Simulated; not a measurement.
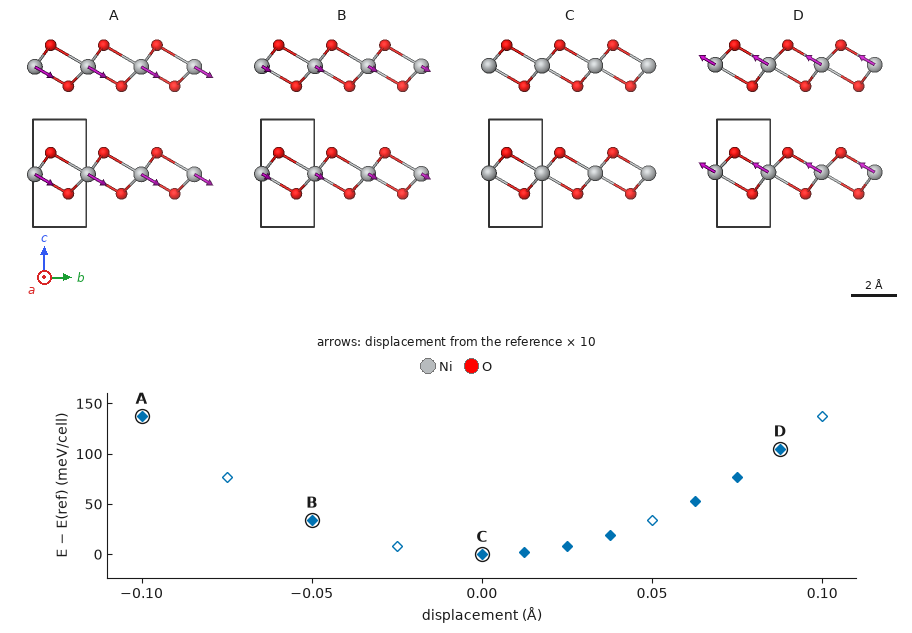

Energy scan for crystalline NiO2 (P-3m1), in which the whole Ni sublattice is shifted rigidly, towards the nearest copy of atom 2 (O) at 1.859 Å, all else fixed. The lettered frames are marked on the plot. Hollow markers are points alike by symmetry, not computed again. The picture is a ball-and-stick view of the cell of the calculation, repeated 2 × 3 × 2 with one cell outlined, seen along the a axis. Purple arrows: displacements from the reference.

These are results of an electronic-structure code, DFT PBEsol, scalar-relativistic, plane waves, PAW, not measurements. Set-up: plane-wave cutoff 420 eV; k-point mesh 12 × 12 × 6; occupations gaussian; smearing width 0.05 eV; no spin polarisation. Energies (free energies at the smearing named) are counted from the relaxed crystal.

Q: Describe the profile.

A: Of the computed points the lowest is at the displacement 0.00 Å, 0.0 meV/cell. The end points stand at 137.3 meV/cell (−0.10 Å) and 137.3 meV/cell (0.10 Å). A fit over the points gives a curvature at zero of about 27 eV/Å² per cell. The well is symmetric. At the highest point the shortest interatomic distance is 1.76 Å, against 1.86 Å in the reference. The distortion takes the space group from P-3m1 to Cm.

Run times: 9 of the runs behind this (PBEsol single point; inputs of 3 atoms) took 3 to 7.5 s of wall time each (median 6.8 s), on one thread of Intel Xeon 6975P-C (Granite Rapids). Launch command: `dft run input.yaml --threads 1 --pin off --max-ram 2560MiB --backend cpu --events-out ev --progress --plain --runs-dir out`. The hosts were shared with other jobs. The program was a development build.
